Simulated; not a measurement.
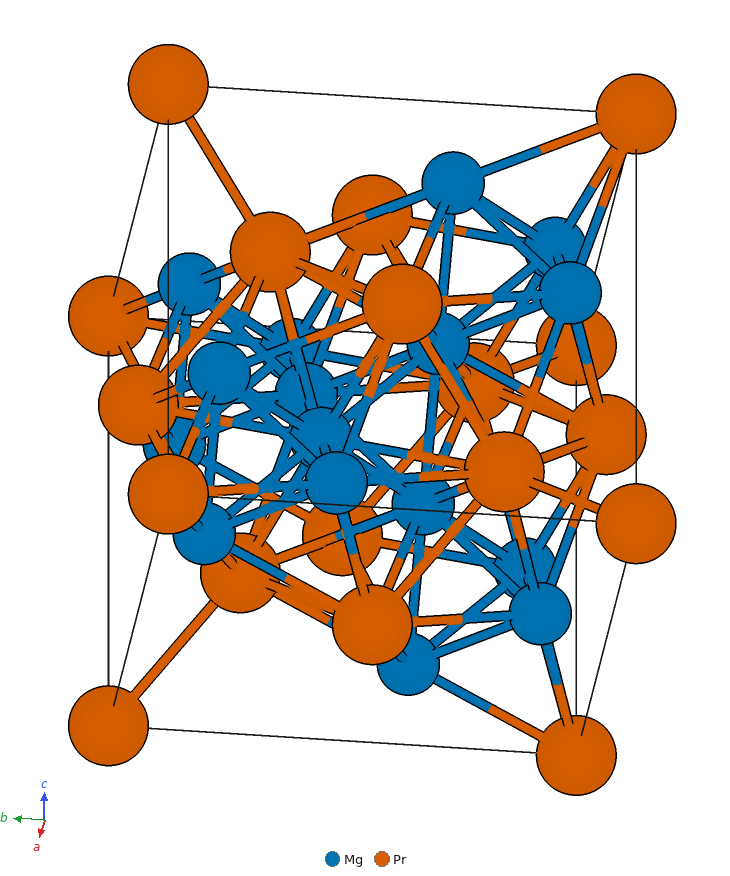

View from a general direction, drawn as a ball-and-stick model. The parallelepiped is the conventional unit cell.

Cell dimensions are a = 8.689 Å, b = 8.689 Å, c = 8.689 Å, α = 90.00°, β = 90.00°, γ = 90.00°.

The composition is PrMg₂.

> Identify the Bravais lattice.

Face-centred cubic.

> Name the space group.

Fd-3m (No. 227), with Mg on 16d and Pr on 8a.

> Which known structure type is this?

Cubic Laves phase (C15, MgCu₂ type).

> What does the coordination shell of Mg look like?

Six Mg and six Pr (about 3.1 Å to Mg, 3.6 Å to Pr).

> How do the bonded atoms link up through the crystal?

The bonds build a three-dimensional framework.

The initial geometry was a structure as deposited in the Crystallography Open Database. Earlier steps of the study may have refined or changed the cell and positions. The program was used for an electronic-structure calculation on it.

Timing: the run behind this (6 atoms in its input) needed 37 s of wall time on 2 threads of Arm Neoverse V2, with a peak memory of 0.63 GiB. The host was shared with other jobs. The program was a development build.
